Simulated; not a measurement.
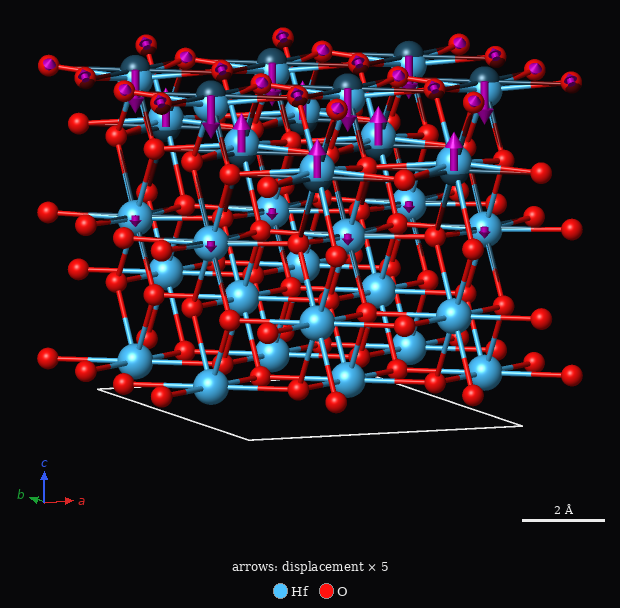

This is a constrained relaxation of a slab of composition HfO₂ (cut from the Fm-3m phase). The starting structure is drawn faded, the final one solid; purple arrows show the displacements, 5 times their true length.

Style: ball-and-stick. Shown: the 1 × 2 repeat of the cell, outlined in the plane, without the vacuum (origin shifted), slightly off an axis.

Case: clean slab, lower half held. The slab is the (1 1 0) face of HfO2. 12 atoms are held fixed.

Computed with DFT PBE+D3(BJ), scalar-relativistic, plane waves, PAW.

Input file:
```yaml
crystal:
  lattice:
    - [7.1741418983, 0.0, 0.0]
    - [0.0, 5.0728843854, 0.0]
    - [0.0, 0.0, 24.1741418983]
  atoms:
    - { symbol: Hf, position: [0.25, 0.5, 0.3516153763] }
    - { symbol: Hf, position: [0.75, 0.5, 0.3516153763] }
    - { symbol: O, position: [0.5, 0.75, 0.3516153763] }
    - { symbol: O, position: [0.0, 0.75, 0.3516153763] }
    - { symbol: O, position: [0.5, 0.25, 0.3516153763] }
    - { symbol: O, position: [0.0, 0.25, 0.3516153763] }
    - { symbol: Hf, position: [0.5, 0.0, 0.4258076881] }
    - { symbol: Hf, position: [0.0, 0.0, 0.4258076881] }
    - { symbol: O, position: [0.75, 0.25, 0.4258076881] }
    - { symbol: O, position: [0.25, 0.25, 0.4258076881] }
    - { symbol: O, position: [0.75, 0.75, 0.4258076881] }
    - { symbol: O, position: [0.25, 0.75, 0.4258076881] }
    - { symbol: Hf, position: [0.75, 0.5, 0.5] }
    - { symbol: Hf, position: [0.25, 0.5, 0.5] }
    - { symbol: O, position: [0.0, 0.75, 0.5] }
    - { symbol: O, position: [0.5, 0.75, 0.5] }
    - { symbol: O, position: [0.0, 0.25, 0.5] }
    - { symbol: O, position: [0.5, 0.25, 0.5] }
    - { symbol: Hf, position: [0.0, 0.0, 0.5741923119] }
    - { symbol: Hf, position: [0.5, 0.0, 0.5741923119] }
    - { symbol: O, position: [0.25, 0.25, 0.5741923119] }
    - { symbol: O, position: [0.75, 0.25, 0.5741923119] }
    - { symbol: O, position: [0.25, 0.75, 0.5741923119] }
    - { symbol: O, position: [0.75, 0.75, 0.5741923119] }
    - { symbol: Hf, position: [0.25, 0.5, 0.6483846237] }
    - { symbol: Hf, position: [0.75, 0.5, 0.6483846237] }
    - { symbol: O, position: [0.5, 0.75, 0.6483846237] }
    - { symbol: O, position: [0.0, 0.75, 0.6483846237] }
    - { symbol: O, position: [0.5, 0.25, 0.6483846237] }
    - { symbol: O, position: [0.0, 0.25, 0.6483846237] }
basis:
  ecutwfc: 420
kpoints:
  mp_grid: { grid: [4, 5, 1] }
hamiltonian:
  xc: pbe
  dispersion: d3bj
scf:
  occupations: { method: gaussian, width: 0.05 }
output:
  forces: true
  eigenvalues: true
  write_density: true
  write_potential: true
  elf: true
  volumetric_format: npy
relax:
  adjacent_minimum: "off"
  f_tol: 0.03
  max_steps: 70
  constraints: [{ sites: [0, 1, 2, 3, 4, 5, 6, 7, 8, 9, 10, 11] }]
efield:
  axis: 3
  dipole_correction: true
  ramp_width: 0.04
```

Run as
```bash
dft run input.yaml --threads 4 --pin off --max-ram 10240MiB --backend cpu --events-out ev --progress --plain --runs-dir out
```

**Atoms of which element are displaced furthest, and by how much?**

Hafnium: up to 0.21 Å, against 0.07 Å for oxygen.

**Describe the change and its energy.**

The largest moves, 0.21 Å, are those of Hf25 and Hf26. Hf25 goes along the normal (−c). Largest moves by element: Hf 0.21 Å, O 0.07 Å. The cell stays as it was. Near-neighbour distances that change, for instance: Hf19–Hf25 3.587 → 3.402 Å, O21–Hf25 2.197 → 2.027 Å, Hf13–Hf26 3.587 → 3.430 Å, O15–Hf19 2.197 → 2.349 Å. Bond angles that change, for instance: O27–Hf25–O30 180.0° → 166.2°, O21–Hf25–O23 70.5° → 78.2°, O21–Hf25–O27 109.5° → 116.5°. After 4 geometry steps the energy has fallen by 1.467 eV per cell of the calculation. Largest force component left free by the constraints: 4.2 eV/Å at the start, 0.0087 eV/Å at the end.

Cost: a run of the PBE+D3(BJ) relaxation behind this (30 atoms in its input) needed 8.4 min (wall time) on 4 threads of Arm Neoverse V1, with a peak memory of 4.1 GiB. The host was shared with other jobs. The program was a development build.
